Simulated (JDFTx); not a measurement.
## Geometry relaxation of In (part 2 of 2)

In (1 atom in the cell); Kohn-Sham DFT of a periodic cell, TPSS, SG15-PBE-1.2, no spin polarisation (JDFTx 1.7.0 (patched build)); cutoff 1088.45 eV, 5×5×5 k-mesh, fermi-dirac of 0.05 eV. The structure derives from a Materials Project entry.

Geometry of the input (Å; fractional positions):
```
-1.8825  1.8825  1.8825
1.8825  -1.8825  1.8825
1.8825  1.8825  -1.8825
In 0.0000  0.0000  0.0000
```

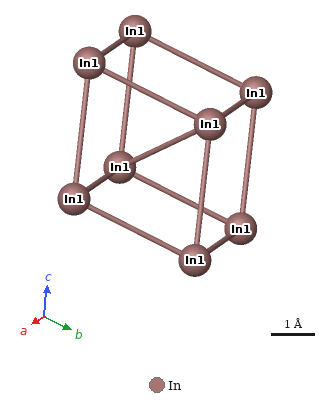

Figure 1. The geometry at step 2 of the log (ball-and-stick view of the cell of the calculation, seen slightly off an axis; atoms are numbered from 1 in the order of the input).

## Output, continued
```
# Strain tensor in Cartesian coordinates:
[   -0.0013481            0            0  ]
[            0   -0.0013481            0  ]
[            0            0   -0.0013481  ]

# Stress tensor in Cartesian coordinates [Eh/a0^3]:
[  2.89398e-05            0            0  ]
[            0  2.89398e-05            0  ]
[            0            0  2.89398e-05  ]

# Ionic positions in cartesian coordinates:
ion In   0.000000000000000   0.000000000000000   0.000000000000000 1

# Forces in Cartesian coordinates:
force In   0.000000000000000   0.000000000000000   0.000000000000000 1

# Energy components:
   Eewald =      -43.2795585668346448
       EH =       10.6421899791496806
     Eloc =      -33.6497924391526908
      Enl =      -11.6862492105096791
      Exc =       -6.8765086842833698
       KE =       32.6606350816379916
-------------------------------------
     Etot =      -52.1892838399927115
       TS =        0.0005916331777087
-------------------------------------
        F =      -52.1898754731704173

LatticeMinimize: Iter:   1  F: -52.189875473170417  |grad|_K:  1.592e-03  alpha:  7.000e+00  linmin: -1.000e+00

-------- Electronic minimization -----------
Will mix electronic and kinetic density at each iteration.
	FillingsUpdate:  mu: +0.406626089  nElectrons: 13.000000
	FillingsUpdate:  mu: +0.420675468  nElectrons: 13.000000
SCF: Cycle:  0   F: -52.188436914996480   dF: -3.774e-03   |Residual|: 2.907e-01   |deigs|: 4.191e-04
	FillingsUpdate:  mu: +0.419599369  nElectrons: 13.000000
SCF: Cycle:  1   F: -52.189655060389313   dF: -1.218e-03   |Residual|: 1.247e-01   |deigs|: 8.967e-03
	FillingsUpdate:  mu: +0.418899564  nElectrons: 13.000000
[... 8 further cycles ...]
SCF: Cycle: 10   F: -52.189931478946342   dF: -7.613e-10   |Residual|: 4.778e-06   |deigs|: 9.453e-07
	FillingsUpdate:  mu: +0.418975725  nElectrons: 13.000000
SCF: Cycle: 11   F: -52.189931479095257   dF: -1.489e-10   |Residual|: 3.122e-06   |deigs|: 1.695e-07
SCF: Converged (|Delta E|<1.000000e-09 for 2 iters).

Setting wave functions to eigenvectors of Hamiltonian
# Lattice vectors:
R =
[     -3.52737      3.52737      3.52737  ]
[      3.52737     -3.52737      3.52737  ]
[      3.52737      3.52737     -3.52737  ]
unit cell volume = 175.554

# Strain tensor in Cartesian coordinates:
[  -0.00845839            0            0  ]
[            0  -0.00845839            0  ]
[            0            0  -0.00845839  ]

# Stress tensor in Cartesian coordinates [Eh/a0^3]:
[ -1.60223e-07            0            0  ]
[            0 -1.60223e-07            0  ]
[            0            0 -1.60223e-07  ]

# Ionic positions in cartesian coordinates:
ion In   0.000000000000000   0.000000000000000   0.000000000000000 1

# Forces in Cartesian coordinates:
force In  -0.000000000000000  -0.000000000000000  -0.000000000000000 1

# Energy components:
   Eewald =      -43.5899139548429559
       EH =       10.4771850810560512
     Eloc =      -33.1776097191206247
      Enl =      -11.6830086610907511
      Exc =       -6.8814274366189441
       KE =       32.6654387925247818
-------------------------------------
     Etot =      -52.1893358980924518
       TS =        0.0005955810028021
-------------------------------------
        F =      -52.1899314790952573

LatticeMinimize: Iter:   2  F: -52.189931479095257  |grad|_K:  8.627e-06  alpha:  1.000e+00  linmin:  1.000e+00

-------- Electronic minimization -----------
Will mix electronic and kinetic density at each iteration.
	FillingsUpdate:  mu: +0.418975725  nElectrons: 13.000000
	FillingsUpdate:  mu: +0.418903873  nElectrons: 13.000000
SCF: Cycle:  0   F: -52.189931444880152   dF: -9.764e-08   |Residual|: 1.375e-03   |deigs|: 5.643e-08
	FillingsUpdate:  mu: +0.418908331  nElectrons: 13.000000
SCF: Cycle:  1   F: -52.189931471527707   dF: -2.665e-08   |Residual|: 6.816e-04   |deigs|: 4.195e-05
	FillingsUpdate:  mu: +0.418913192  nElectrons: 13.000000
SCF: Cycle:  2   F: -52.189931479973303   dF: -8.446e-09   |Residual|: 1.281e-04   |deigs|: 3.919e-05
	FillingsUpdate:  mu: +0.418912153  nElectrons: 13.000000
SCF: Cycle:  3   F: -52.189931480691470   dF: -7.182e-10   |Residual|: 2.606e-05   |deigs|: 8.585e-06
	FillingsUpdate:  mu: +0.418912253  nElectrons: 13.000000
SCF: Cycle:  4   F: -52.189931480749152   dF: -5.768e-11   |Residual|: 1.706e-05   |deigs|: 1.240e-06
SCF: Converged (|Delta E|<1.000000e-09 for 2 iters).

Setting wave functions to eigenvectors of Hamiltonian
# Lattice vectors:
R =
[     -3.52749      3.52749      3.52749  ]
[      3.52749     -3.52749      3.52749  ]
[      3.52749      3.52749     -3.52749  ]
unit cell volume = 175.573

# Strain tensor in Cartesian coordinates:
[  -0.00842254            0            0  ]
[            0  -0.00842254            0  ]
[            0            0  -0.00842254  ]

# Stress tensor in Cartesian coordinates [Eh/a0^3]:
[  1.02298e-07            0            0  ]
[            0  1.02298e-07            0  ]
[            0            0  1.02298e-07  ]

# Ionic positions in cartesian coordinates:
ion In   0.000000000000000   0.000000000000000   0.000000000000000 1

# Forces in Cartesian coordinates:
force In   0.000000000000000   0.000000000000000   0.000000000000000 1

# Energy components:
   Eewald =      -43.5883379251738319
       EH =       10.4780271941376828
     Eloc =      -33.1800211681258332
      Enl =      -11.6830150828237578
      Exc =       -6.8814031125166268
       KE =       32.6654141809950147
-------------------------------------
     Etot =      -52.1893359135073496
       TS =        0.0005955672418023
-------------------------------------
        F =      -52.1899314807491521

LatticeMinimize: Iter:   3  F: -52.189931480749152  |grad|_K:  5.509e-06  alpha:  1.000e+00  linmin:  1.000e+00

-------- Electronic minimization -----------
Will mix electronic and kinetic density at each iteration.
	FillingsUpdate:  mu: +0.418912253  nElectrons: 13.000000
	FillingsUpdate:  mu: +0.418939383  nElectrons: 13.000000
SCF: Cycle:  0   F: -52.189931475804343   dF: -1.436e-08   |Residual|: 5.195e-04   |deigs|: 2.072e-08
	FillingsUpdate:  mu: +0.418937915  nElectrons: 13.000000
SCF: Cycle:  1   F: -52.189931479040204   dF: -3.236e-09   |Residual|: 2.614e-04   |deigs|: 1.498e-05
	FillingsUpdate:  mu: +0.418935776  nElectrons: 13.000000
SCF: Cycle:  2   F: -52.189931480408781   dF: -1.369e-09   |Residual|: 5.431e-05   |deigs|: 1.615e-05
	FillingsUpdate:  mu: +0.418936226  nElectrons: 13.000000
SCF: Cycle:  3   F: -52.189931480526340   dF: -1.176e-10   |Residual|: 1.004e-05   |deigs|: 3.649e-06
	FillingsUpdate:  mu: +0.418936150  nElectrons: 13.000000
SCF: Cycle:  4   F: -52.189931480534796   dF: -8.455e-12   |Residual|: 7.007e-06   |deigs|: 3.706e-07
SCF: Converged (|Delta E|<1.000000e-09 for 2 iters).

Setting wave functions to eigenvectors of Hamiltonian
LatticeMinimize: 	Wolfe criterion not satisfied: alpha: 1  (E-E0)/|gdotd0|: 0.294619  gdotd/gdotd0: -1.07402 (taking cubic step)

-------- Electronic minimization -----------
Will mix electronic and kinetic density at each iteration.
	FillingsUpdate:  mu: +0.418936150  nElectrons: 13.000000
	FillingsUpdate:  mu: +0.418917759  nElectrons: 13.000000
SCF: Cycle:  0   F: -52.189931478578018   dF: -6.573e-09   |Residual|: 3.517e-04   |deigs|: 1.195e-08
	FillingsUpdate:  mu: +0.418918762  nElectrons: 13.000000
SCF: Cycle:  1   F: -52.189931480061254   dF: -1.483e-09   |Residual|: 1.768e-04   |deigs|: 1.018e-05
	FillingsUpdate:  mu: +0.418920180  nElectrons: 13.000000
SCF: Cycle:  2   F: -52.189931480673224   dF: -6.120e-10   |Residual|: 3.641e-05   |deigs|: 1.081e-05
	FillingsUpdate:  mu: +0.418919873  nElectrons: 13.000000
SCF: Cycle:  3   F: -52.189931480728404   dF: -5.518e-11   |Residual|: 6.845e-06   |deigs|: 2.458e-06
SCF: Converged (|Delta E|<1.000000e-09 for 2 iters).

Setting wave functions to eigenvectors of Hamiltonian
LatticeMinimize: 	Wolfe criterion not satisfied: alpha: 0.319992  (E-E0)/|gdotd0|: 0.0285165  gdotd/gdotd0: -0.0248978 (taking cubic step)

-------- Electronic minimization -----------
Will mix electronic and kinetic density at each iteration.
	FillingsUpdate:  mu: +0.418919873  nElectrons: 13.000000
	FillingsUpdate:  mu: +0.418913818  nElectrons: 13.000000
SCF: Cycle:  0   F: -52.189931479917185   dF: -1.738e-10   |Residual|: 2.027e-05   |deigs|: 6.716e-09
	FillingsUpdate:  mu: +0.418914074  nElectrons: 13.000000
SCF: Cycle:  1   F: -52.189931480576064   dF: -6.589e-10   |Residual|: 1.103e-04   |deigs|: 1.192e-06
SCF: Converged (|Delta E|<1.000000e-09 for 2 iters).

Setting wave functions to eigenvectors of Hamiltonian
LatticeMinimize: 	Wolfe criterion not satisfied: alpha: 0.0915603  (E-E0)/|gdotd0|: 0.237898  gdotd/gdotd0: 3.35336 (taking cubic step)

-------- Electronic minimization -----------
Will mix electronic and kinetic density at each iteration.
	FillingsUpdate:  mu: +0.418914074  nElectrons: 13.000000
	FillingsUpdate:  mu: +0.418912870  nElectrons: 13.000000
SCF: Cycle:  0   F: -52.189931480720603   dF: -1.982e-11   |Residual|: 7.050e-06   |deigs|: 8.420e-09
	FillingsUpdate:  mu: +0.418912781  nElectrons: 13.000000
SCF: Cycle:  1   F: -52.189931480765125   dF: -4.452e-11   |Residual|: 5.682e-06   |deigs|: 4.147e-07
SCF: Converged (|Delta E|<1.000000e-09 for 2 iters).

Setting wave functions to eigenvectors of Hamiltonian
# Lattice vectors:
R =
[     -3.52749      3.52749      3.52749  ]
[      3.52749     -3.52749      3.52749  ]
[      3.52749      3.52749     -3.52749  ]
unit cell volume = 175.573

# Strain tensor in Cartesian coordinates:
[  -0.00842259            0            0  ]
[            0  -0.00842259            0  ]
[            0            0  -0.00842259  ]

# Stress tensor in Cartesian coordinates [Eh/a0^3]:
[ -4.30731e-08            0            0  ]
[            0 -4.30731e-08            0  ]
[            0            0 -4.30731e-08  ]

# Ionic positions in cartesian coordinates:
ion In   0.000000000000000   0.000000000000000   0.000000000000000 1

# Forces in Cartesian coordinates:
force In  -0.000000000000000  -0.000000000000000   0.000000000000000 1

# Energy components:
   Eewald =      -43.5883400733228541
       EH =       10.4780102964876267
     Eloc =      -33.1799890394924475
      Enl =      -11.6830100649971502
      Exc =       -6.8814001985649531
       KE =       32.6653931668700039
-------------------------------------
     Etot =      -52.1893359130197609
       TS =        0.0005955677453655
-------------------------------------
        F =      -52.1899314807651251

LatticeMinimize: Iter:   4  F: -52.189931480765125  |grad|_K:  2.320e-06  alpha:  3.639e-03  linmin:  1.000e+00
LatticeMinimize: Converged (|Delta F|<1.000000e-06 for 2 iters).

Dumping 'run.eigStats' ...
	eMin: -0.119732 at state 2 ( [ +0.000000 +0.000000 +0.400000 ] spin 0 )
	HOMO: +0.404933 at state 8 ( [ +0.200000 -0.400000 -0.400000 ] spin 0 )
	mu  : +0.418913
	LUMO: +0.419800 at state 5 ( [ +0.200000 +0.200000 +0.200000 ] spin 0 )
	eMax: +1.132700 at state 9 ( [ +0.400000 +0.400000 -0.400000 ] spin 0 )
	HOMO-LUMO gap: +0.014867
	Optical gap  : +0.143780 at state 5 ( [ +0.200000 +0.200000 +0.200000 ] spin 0 )
Done!
```

## Trajectory as extended XYZ (Å, eV, eV/Å), 5 frames, from step=0 to step=4
```
1
Lattice="-1.8825 1.8825 1.8825 1.8825 -1.8825 1.8825 1.8825 1.8825 -1.8825" Properties=species:S:1:pos:R:3:forces:R:3 step=0 energy=-1420.15824
In    0.0000    0.0000    0.0000    0.0000   0.0000   0.0000
1
Lattice="-1.8800 1.8800 1.8800 1.8800 -1.8800 1.8800 1.8800 1.8800 -1.8800" Properties=species:S:1:pos:R:3:forces:R:3 step=1 energy=-1420.15886
In    0.0000    0.0000    0.0000    0.0000   0.0000   0.0000
1
Lattice="-1.8666 1.8666 1.8666 1.8666 -1.8666 1.8666 1.8666 1.8666 -1.8666" Properties=species:S:1:pos:R:3:forces:R:3 step=2 energy=-1420.16038
In    0.0000    0.0000    0.0000    0.0000   0.0000   0.0000
1
Lattice="-1.8667 1.8667 1.8667 1.8667 -1.8667 1.8667 1.8667 1.8667 -1.8667" Properties=species:S:1:pos:R:3:forces:R:3 step=3 energy=-1420.16038
In    0.0000    0.0000    0.0000    0.0000   0.0000   0.0000
1
Lattice="-1.8667 1.8667 1.8667 1.8667 -1.8667 1.8667 1.8667 1.8667 -1.8667" Properties=species:S:1:pos:R:3:forces:R:3 step=4 energy=-1420.16038
In    0.0000    0.0000    0.0000    0.0000   0.0000   0.0000
```

## Results in brief

| quantity | value |
| --- | --- |
| outcome | converged |
| space group (tolerance 0.01 Å) | Im-3m (229) |
| electrons treated | 13 |
| free energy | −1420.1604 eV |
| Fermi energy | 11.399 eV |
| gap on the k-point mesh | none (metallic) |
| pressure | 0.00 GPa |
| final volume | 26.02 Å³ |
| largest force (length of the vector) at the end | under 0.001 eV/Å |
| final cell | a = 3.233 Å, b = 3.233 Å, c = 3.233 Å, α = 109.47°, β = 109.47°, γ = 109.47° |

Points of doubt noted for this run: coarse mesh; metagga forces on grid.

Hardware used: one thread of Arm Neoverse V1. The host was shared with other jobs.
